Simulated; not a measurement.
Geometry relaxation, with input and output: TaN (part 2 of 3)

TaN (slab, 24 atoms in the cell); DFT PBE+D3(BJ), scalar-relativistic, plane waves, PAW, no spin polarisation; cutoff 420 eV, 3×3×1 k-mesh, Gaussian smearing of 0.1 eV. The structure derives from an entry of the Crystallography Open Database. The input holds or restrains some coordinates. It belongs to a series of runs on one base structure; here: clean slab, lower planes held.

Geometry of the input (Å; fractional positions):
```
5.7616  0.0000  0.0000
0.0000  5.8570  0.0000
0.0000  0.0000  21.9177
N  0.0000  0.7500  0.3650
N  0.0000  0.2500  0.3650
N  0.5000  0.7500  0.3650
N  0.5000  0.2500  0.3650
Ta 0.2500  0.0000  0.4036
Ta 0.2500  0.5000  0.4036
Ta 0.7500  0.0000  0.4036
Ta 0.7500  0.5000  0.4036
N  0.0000  0.5000  0.4807
N  0.0000  0.0000  0.4807
N  0.5000  0.5000  0.4807
N  0.5000  0.0000  0.4807
Ta 0.2500  0.7500  0.5193
Ta 0.2500  0.2500  0.5193
Ta 0.7500  0.7500  0.5193
Ta 0.7500  0.2500  0.5193
N  0.0000  0.2500  0.5964
N  0.0000  0.7500  0.5964
N  0.5000  0.2500  0.5964
N  0.5000  0.7500  0.5964
Ta 0.2500  0.5000  0.6350
Ta 0.2500  0.0000  0.6350
Ta 0.7500  0.5000  0.6350
Ta 0.7500  0.0000  0.6350
```

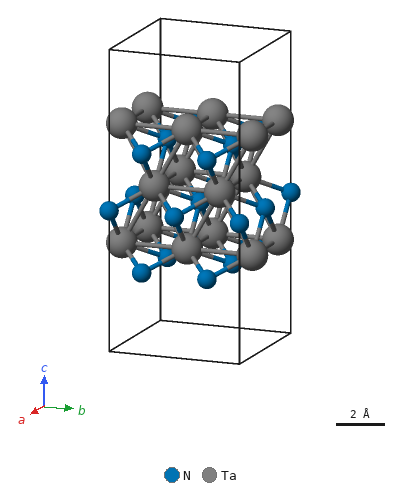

Fig. 1: The geometry at step 3 of the log (ball-and-stick view of the cell of the calculation, with the vacuum cut short, seen slightly off an axis).

What the program printed, continued
```
SCF iter   1: F=—  HF=-123817.524613 eV  |F-HF|=—  |Δ(HF+E_count)|=         —  Δρ=6.57e-3  dr2=2.17e0  ethr=9.59e-4  p=0.169 e·Å  D=4.13e-2 V/Å  ΔV_dip=-0.91 eV  dr2_dipole=5.83e-1  V_vac-E_F(+/−)=5.39/6.30 eV  ⟨swp⟩=1.5  Hψ=1842  notcnv=0  defer=41
efield: sawtooth ramp at fractional position 0.9800 (handed on by an earlier solve), width 0.0400; the density the first Hamiltonian is built on has a dipole p = 0.169 e·Å; the dipole correction subtracts the counter field D = 4.13e-2 V/Å, which shifts the + side's vacuum level by -0.91 eV against the − side's; the planar-averaged density in the ramp window peaks in size at 7.6e-7 e/Å³
preconditioner: auto → LDOS  [metal: Δε(μ)=0.042 eV  Ē_g=8.478 eV  σ=0.100 eV  W_gap=0.23  n_scr=126 (ndim 8)  ℏωp=15.0 eV  f_vac=0.562  D(μ)=15.47/eV (n_scr^D=92)  β→1.0]
SCF iter   2: F=—  HF=-123817.447376 eV  |F-HF|=—  |Δ(HF+E_count)|=   7.72e-2  Δρ=2.68e-3  dr2=1.50e-1  ethr=9.59e-4  p=0.169 e·Å  D=4.12e-2 V/Å  ΔV_dip=-0.90 eV  dr2_dipole=2.96e-2  V_vac-E_F(+/−)=5.39/6.29 eV  ⟨swp⟩=2.2  Hψ=664  notcnv=0  defer=41
SCF iter   3: F=—  HF=-123817.451514 eV  |F-HF|=—  |Δ(HF+E_count)|=   4.14e-3  Δρ=2.72e-3  dr2=1.88e-1  ethr=6.95e-5  p=0.162 e·Å  D=3.97e-2 V/Å  ΔV_dip=-0.87 eV  dr2_dipole=1.94e-2  V_vac-E_F(+/−)=5.40/6.27 eV  ⟨swp⟩=3.0  Hψ=1068  notcnv=0  defer=41
SCF iter   4: F=—  HF=-123817.434659 eV  |F-HF|=—  |Δ(HF+E_count)|=   1.69e-2  Δρ=1.47e-3  dr2=2.42e-2  ethr=6.95e-5  p=0.161 e·Å  D=3.93e-2 V/Å  ΔV_dip=-0.86 eV  dr2_dipole=2.26e-3  V_vac-E_F(+/−)=5.41/6.27 eV  ⟨swp⟩=2.0  Hψ=822  notcnv=0  defer=55
SCF iter   5: F=—  HF=-123817.430946 eV  |F-HF|=—  |Δ(HF+E_count)|=   3.71e-3  Δρ=4.67e-4  dr2=4.00e-3  ethr=1.12e-5  p=0.160 e·Å  D=3.91e-2 V/Å  ΔV_dip=-0.86 eV  dr2_dipole=7.60e-4  V_vac-E_F(+/−)=5.41/6.27 eV  ⟨swp⟩=2.2  Hψ=692  notcnv=0  defer=55
SCF iter   6: F=—  HF=-123817.430357 eV  |F-HF|=—  |Δ(HF+E_count)|=   5.88e-4  Δρ=1.41e-4  dr2=1.06e-4  ethr=1.85e-6  p=0.160 e·Å  D=3.91e-2 V/Å  ΔV_dip=-0.86 eV  dr2_dipole=9.79e-6  V_vac-E_F(+/−)=5.41/6.27 eV  ⟨swp⟩=2.5  Hψ=715  notcnv=0  defer=55
SCF iter   7: F=—  HF=-123817.430394 eV  |F-HF|=—  |Δ(HF+E_count)|=   3.63e-5  Δρ=5.67e-5  dr2=1.59e-5  ethr=4.91e-8  p=0.160 e·Å  D=3.91e-2 V/Å  ΔV_dip=-0.86 eV  dr2_dipole=1.74e-7  V_vac-E_F(+/−)=5.41/6.27 eV  ⟨swp⟩=2.8  Hψ=848  notcnv=0  defer=55
SCF iter   8: F=-123817.430424 eV  HF=-123817.430417 eV  |F-HF|=7.14e-6  |Δ(HF+E_count)|=   2.34e-5  Δρ=2.88e-5  dr2=3.88e-6  ethr=4.34e-9  p=0.160 e·Å  D=3.92e-2 V/Å  ΔV_dip=-0.86 eV  dr2_dipole=1.65e-7  V_vac-E_F(+/−)=5.41/6.27 eV  ⟨swp⟩=27.2  Hψ=6266  notcnv=0
SCF 2 converged in 8 iterations: F = -123817.430424 eV  dr2 = 3.88e-6
  Residual-converged pass: ⟨swp⟩=1.0  Hψ=544  notcnv=0  max |occ|·‖R‖ = 7.0e-9 eV (tolerance 1.0e-8 eV)  dr2=3.88e-6  dr2_onsite=3.44e-8  max |Δocc| = 1.1e-10
relax step   2: F+E_penalty+E_count = -123817.43042416 eV  Δ(F+E_penalty+E_count) = +1.304e-2 eV  max|allowed force component| = 2.846e-1 eV/Å  Δτ_max = 0.1079 Å  (8 SCF iters, dr2 threshold 9.37e-6 eV, rejected (line search))
SCF iter   1: F=—  HF=-123817.513279 eV  |F-HF|=—  |Δ(HF+E_count)|=         —  Δρ=3.40e-3  dr2=4.45e-1  ethr=2.92e-3  p=0.160 e·Å  D=3.92e-2 V/Å  ΔV_dip=-0.86 eV  dr2_dipole=1.12e-1  V_vac-E_F(+/−)=5.41/6.26 eV  ⟨swp⟩=4.0  Hψ=891  notcnv=0  defer=66
efield: sawtooth ramp at fractional position 0.9800 (handed on by an earlier solve), width 0.0400; the density the first Hamiltonian is built on has a dipole p = 0.160 e·Å; the dipole correction subtracts the counter field D = 3.92e-2 V/Å, which shifts the + side's vacuum level by -0.86 eV against the − side's; the planar-averaged density in the ramp window peaks in size at 2.4e-6 e/Å³
preconditioner: auto → LDOS  [metal: Δε(μ)=0.123 eV  Ē_g=8.568 eV  σ=0.100 eV  W_gap=0.48  n_scr=126 (ndim 8)  ℏωp=15.0 eV  f_vac=0.564  D(μ)=12.14/eV (n_scr^D=68)  β→1.0]
SCF iter   2: F=—  HF=-123817.492726 eV  |F-HF|=—  |Δ(HF+E_count)|=   2.06e-2  Δρ=1.45e-3  dr2=3.03e-2  ethr=2.06e-4  p=0.163 e·Å  D=3.99e-2 V/Å  ΔV_dip=-0.87 eV  dr2_dipole=2.71e-3  V_vac-E_F(+/−)=5.40/6.27 eV  ⟨swp⟩=2.0  Hψ=804  notcnv=0  defer=66
SCF iter   3: F=—  HF=-123817.493487 eV  |F-HF|=—  |Δ(HF+E_count)|=   7.62e-4  Δρ=1.39e-3  dr2=3.47e-2  ethr=1.40e-5  p=0.164 e·Å  D=4.01e-2 V/Å  ΔV_dip=-0.88 eV  dr2_dipole=3.09e-3  V_vac-E_F(+/−)=5.41/6.28 eV  ⟨swp⟩=3.0  Hψ=1064  notcnv=0  defer=66
SCF iter   4: F=—  HF=-123817.490383 eV  |F-HF|=—  |Δ(HF+E_count)|=   3.10e-3  Δρ=7.78e-4  dr2=5.96e-3  ethr=1.40e-5  p=0.164 e·Å  D=4.01e-2 V/Å  ΔV_dip=-0.88 eV  dr2_dipole=2.72e-4  V_vac-E_F(+/−)=5.40/6.28 eV  ⟨swp⟩=2.0  Hψ=697  notcnv=0  defer=66
SCF iter   5: F=—  HF=-123817.489188 eV  |F-HF|=—  |Δ(HF+E_count)|=   1.20e-3  Δρ=1.55e-4  dr2=2.48e-4  ethr=2.76e-6  p=0.165 e·Å  D=4.03e-2 V/Å  ΔV_dip=-0.88 eV  dr2_dipole=4.79e-5  V_vac-E_F(+/−)=5.40/6.29 eV  ⟨swp⟩=2.0  Hψ=701  notcnv=0  defer=66
SCF iter   6: F=—  HF=-123817.489213 eV  |F-HF|=—  |Δ(HF+E_count)|=   2.52e-5  Δρ=6.51e-5  dr2=2.73e-5  ethr=1.15e-7  p=0.165 e·Å  D=4.03e-2 V/Å  ΔV_dip=-0.88 eV  dr2_dipole=3.75e-6  V_vac-E_F(+/−)=5.40/6.29 eV  ⟨swp⟩=3.0  Hψ=888  notcnv=0  defer=66
SCF iter   7: F=—  HF=-123817.488905 eV  |F-HF|=—  |Δ(HF+E_count)|=   3.08e-4  Δρ=3.31e-5  dr2=4.14e-6  ethr=1.27e-8  p=0.165 e·Å  D=4.03e-2 V/Å  ΔV_dip=-0.88 eV  dr2_dipole=5.22e-8  V_vac-E_F(+/−)=5.41/6.29 eV  ⟨swp⟩=2.0  Hψ=710  notcnv=0  defer=66
SCF iter   8: F=—  HF=-123817.488915 eV  |F-HF|=—  |Δ(HF+E_count)|=   1.03e-5  Δρ=1.18e-5  dr2=7.45e-7  ethr=1.92e-9  p=0.165 e·Å  D=4.03e-2 V/Å  ΔV_dip=-0.88 eV  dr2_dipole=2.62e-8  V_vac-E_F(+/−)=5.41/6.29 eV  ⟨swp⟩=2.8  Hψ=867  notcnv=0  defer=66
SCF iter   9: F=—  HF=-123817.488916 eV  |F-HF|=—  |Δ(HF+E_count)|=   1.10e-6  Δρ=4.35e-6  dr2=1.47e-7  ethr=3.45e-10  p=0.165 e·Å  D=4.03e-2 V/Å  ΔV_dip=-0.88 eV  dr2_dipole=4.60e-9  V_vac-E_F(+/−)=5.41/6.29 eV  ⟨swp⟩=3.2  Hψ=888  notcnv=0  defer=66
SCF iter  10: F=-123817.488917 eV  HF=-123817.488916 eV  |F-HF|=8.72e-8  |Δ(HF+E_count)|=   2.83e-7  Δρ=1.67e-6  dr2=1.91e-8  ethr=4.63e-11  p=0.165 e·Å  D=4.03e-2 V/Å  ΔV_dip=-0.88 eV  dr2_dipole=2.09e-10  V_vac-E_F(+/−)=5.41/6.29 eV  ⟨swp⟩=23.8  Hψ=5256  notcnv=0
SCF 3 converged in 10 iterations: F = -123817.488917 eV  dr2 = 1.91e-8
relax step   3: F+E_penalty+E_count = -123817.48891657 eV  Δ(F+E_penalty+E_count) = -4.546e-2 eV  max|allowed force component| = 6.830e-2 eV/Å  Δτ_max = 0.0498 Å  (10 SCF iters, accepted)
SCF iter   1: F=—  HF=-123817.490142 eV  |F-HF|=—  |Δ(HF+E_count)|=         —  Δρ=2.08e-4  dr2=4.62e-4  ethr=7.18e-6  p=0.165 e·Å  D=4.03e-2 V/Å  ΔV_dip=-0.88 eV  dr2_dipole=1.34e-6  V_vac-E_F(+/−)=5.41/6.29 eV  ⟨swp⟩=2.0  Hψ=809  notcnv=0
efield: sawtooth ramp at fractional position 0.9800 (handed on by an earlier solve), width 0.0400; the density the first Hamiltonian is built on has a dipole p = 0.165 e·Å; the dipole correction subtracts the counter field D = 4.03e-2 V/Å, which shifts the + side's vacuum level by -0.88 eV against the − side's; the planar-averaged density in the ramp window peaks in size at 2.5e-6 e/Å³
preconditioner: auto → LDOS  [metal: Δε(μ)=0.059 eV  Ē_g=8.548 eV  σ=0.100 eV  W_gap=0.31  n_scr=126 (ndim 8)  ℏωp=15.0 eV  f_vac=0.564  D(μ)=13.51/eV (n_scr^D=84)  β→1.0]
SCF iter   2: F=—  HF=-123817.490028 eV  |F-HF|=—  |Δ(HF+E_count)|=   1.14e-4  Δρ=1.13e-4  dr2=1.82e-4  ethr=2.14e-7  p=0.165 e·Å  D=4.03e-2 V/Å  ΔV_dip=-0.88 eV  dr2_dipole=1.04e-5  V_vac-E_F(+/−)=5.41/6.29 eV  ⟨swp⟩=3.0  Hψ=1088  notcnv=0
SCF iter   3: F=—  HF=-123817.489998 eV  |F-HF|=—  |Δ(HF+E_count)|=   2.93e-5  Δρ=4.83e-5  dr2=3.20e-5  ethr=8.45e-8  p=0.165 e·Å  D=4.03e-2 V/Å  ΔV_dip=-0.88 eV  dr2_dipole=2.70e-6  V_vac-E_F(+/−)=5.41/6.29 eV  ⟨swp⟩=2.0  Hψ=792  notcnv=0
SCF iter   4: F=—  HF=-123817.489679 eV  |F-HF|=—  |Δ(HF+E_count)|=   3.19e-4  Δρ=2.17e-5  dr2=5.37e-6  ethr=1.48e-8  p=0.165 e·Å  D=4.03e-2 V/Å  ΔV_dip=-0.88 eV  dr2_dipole=1.13e-6  V_vac-E_F(+/−)=5.41/6.29 eV  ⟨swp⟩=2.8  Hψ=875  notcnv=0
SCF iter   5: F=—  HF=-123817.489680 eV  |F-HF|=—  |Δ(HF+E_count)|=   8.14e-7  Δρ=9.83e-6  dr2=1.91e-6  ethr=2.49e-9  p=0.165 e·Å  D=4.03e-2 V/Å  ΔV_dip=-0.88 eV  dr2_dipole=5.10e-7  V_vac-E_F(+/−)=5.41/6.29 eV  ⟨swp⟩=2.2  Hψ=762  notcnv=0
SCF iter   6: F=—  HF=-123817.489680 eV  |F-HF|=—  |Δ(HF+E_count)|=   4.78e-7  Δρ=4.97e-6  dr2=4.71e-7  ethr=8.84e-10  p=0.165 e·Å  D=4.03e-2 V/Å  ΔV_dip=-0.88 eV  dr2_dipole=1.35e-7  V_vac-E_F(+/−)=5.41/6.29 eV  ⟨swp⟩=2.0  Hψ=528  notcnv=0
SCF iter   7: F=-123817.489681 eV  HF=-123817.489681 eV  |F-HF|=9.72e-8  |Δ(HF+E_count)|=   2.53e-7  Δρ=1.88e-6  dr2=3.39e-8  ethr=4.63e-11  p=0.165 e·Å  D=4.03e-2 V/Å  ΔV_dip=-0.88 eV  dr2_dipole=8.22e-9  V_vac-E_F(+/−)=5.41/6.29 eV  ⟨swp⟩=18.2  Hψ=5100  notcnv=0
SCF 4 converged in 7 iterations: F = -123817.489681 eV  dr2 = 3.39e-8
relax step   4: F+E_penalty+E_count = -123817.48968062 eV  Δ(F+E_penalty+E_count) = -7.640e-4 eV  max|allowed force component| = 1.765e-2 eV/Å  Δτ_max = 0.0045 Å  (7 SCF iters, accepted)
WARN: The output density's exchange-correlation potential varies sharply where the density is thin. Do not read a vacuum level from v_tot or v_xc, or from such a field of the output density. On a cell that repeats whose density bears no net charge and no dipole along the vacuum's axis use v_es (v_loc + v_h of the components); under efield.dipole_correction with no amplitude use v_es + v_field, which holds any external_charges[].barrier, or the levels of the report's work_function block, which leave it out; under a non-zero efield.amplitude the vacuum is tilted and has no level; on a cell that repeats and bears such a dipole with no correction it is tilted too, and efield.dipole_correction with no amplitude gives each side of its ramp a level where efield: is served; in a cell that repeats whose density bears a net charge (total_charge, or a fill off its count) it is curved and has none; of a slab under crystal.periodic whose density bears no net charge use v_es, which has a level on each side, short of where the two are joined; of another it falls or rises all the way out and has none; of a slab beside external_charges read slab_vacuum_level instead, which it has where they leave it neutral. The grid or the basis barely resolves most such structure, and the values can differ between equally converged runs; as a rule a tighter scf.convergence.dr2_threshold does not remove it. Where the density itself ripples (under the LDA too) a higher basis.ecutwfc lessens it. The files hold the spikes' plane waves up to the density's cutoff. Files: v_tot_of_output_density and the like, and their columns of v_z.tsv (output.write_potential); v_xc_of_output_density and the like, and their columns of v_comp_z.tsv (output.write_potential_components). Measured: with its Gaussian average of σ = 0.25 Å subtracted twice, the exchange-correlation potential is over 0.1 eV at 4 of the grid points where the equally averaged density (valence and model cores) is under 1e-3 e/Å³, and 0.119 eV at the most among them, at an averaged density of 4.2e-7 e/Å³. The input density's (outcome.potential() and, of a run that writes arrays, v_tot and v_xc) is over 0.1 eV, so measured, at 104 points of its own thin density, 0.148 eV at the most. See output.write_potential in the manual, Limitations
SCF converged after 7 iterations
Free energy (F): -123817.489681 eV
Harris-Foulkes:  -123817.489681 eV  (|F-HF|=9.72e-8)
Internal energy: -123817.422089 eV  (E = F + TS)
E sigma→0 (E₀):  -123817.455885 eV
Entropy (-TS):   -0.067592 eV (-2.816 meV/atom)
Fermi energy:    3.220421 eV
Dipole field:    D = 0.040199 V/Å  (p = 0.164313 e·Å, saw-weighted, corrected)
Work function:   Φ+ = 5.4064 eV   Φ− = 6.2875 eV
Levels:          The Fermi level and band energies are counted from a zero that moves with the ramp; work functions are not
--- Per-component energies (eV) ---
  E_band       = -4167.571383
  E_kinetic    = 5943.477822
  E_local      = -205086.346126  (includes V_loc(G=0)·N_el)
  E_nonlocal   = 715.264540
  E_hartree    = 99602.912738
  E_xc         = -3339.199575
  E_vxc        = -3361.004880  (∫ρ·V_xc dr)
  E_paw        = -102283.833181  (= ΣΔE_a)
  E_vpaw       = -1582.983933  (= ΣTr[D̂ρ^β])
  E_aug_tail   = 0.002468  (compensation charges beyond the density's cutoff)
  E_efield     = 0.003303  (sawtooth field / dipole correction)
  E_vefield    = -1.814953  (∫n·V_field dr)
  E_ewald      = 80637.981971
  E_disp       = -7.686048  (pairwise vdW)
  E_smearing   = -0.067592  (= −TS)
  E_closure    = 0.000000  (closes the sum)
  Σ components = -123817.489681   (vs F -123817.489681, Δ=0.00e0)
--- Forces (eV/Å), atoms counted from 1 ---
  atom   1  N      0.00000000    -0.00000000     2.98378370
  atom   2  N      0.00000000    -0.00000000     2.98378370
  atom   3  N     -0.00000000     0.00000000     2.98378370
  atom   4  N      0.00000000    -0.00000000     2.98378370
  atom   5  Ta     0.00000000     0.00000000    -3.31979364
  atom   6  Ta     0.00000000     0.00000000    -3.31979364
  atom   7  Ta     0.00000000    -0.00000000    -3.31979364
  atom   8  Ta     0.00000000     0.00000000    -3.31979364
  atom   9  N      0.00000000     0.00000000     0.34048819
  atom  10  N      0.00000000     0.00000000     0.34048819
  atom  11  N      0.00000000     0.00000000     0.34048819
  atom  12  N      0.00000000    -0.00000000     0.34048819
  atom  13  Ta     0.00000000    -0.00000000     0.00538412
  atom  14  Ta    -0.00000000    -0.00000000     0.00538412
  atom  15  Ta    -0.00000000    -0.00000000     0.00538412
  atom  16  Ta     0.00000000     0.00000000     0.00538412
  atom  17  N     -0.00000000     0.00000000    -0.01765094
  atom  18  N     -0.00000000     0.00000000    -0.01765094
  atom  19  N     -0.00000000     0.00000000    -0.01765094
  atom  20  N     -0.00000000     0.00000000    -0.01765094
  atom  21  Ta     0.00000000     0.00000000     0.00779960
  atom  22  Ta     0.00000000     0.00000000     0.00779960
  atom  23  Ta     0.00000000     0.00000000     0.00779960
  atom  24  Ta     0.00000000     0.00000000     0.00779960
  max |Σ_I F_I| component: 4.41e-5 eV/Å
--- Band table (eV) ---
```

Cost: a run of the PBE+D3(BJ) relaxation behind this (24 atoms in its input) needed 32 s on 4 threads of Intel Xeon 6975P-C (Granite Rapids), with a peak memory of 1.9 GiB. The command was `dft run input.yaml --threads 4 --pin off --max-ram 10240MiB --backend cpu --events-out ev --progress --plain --runs-dir out`. The host was shared, so the time is rough. The program was a development build.
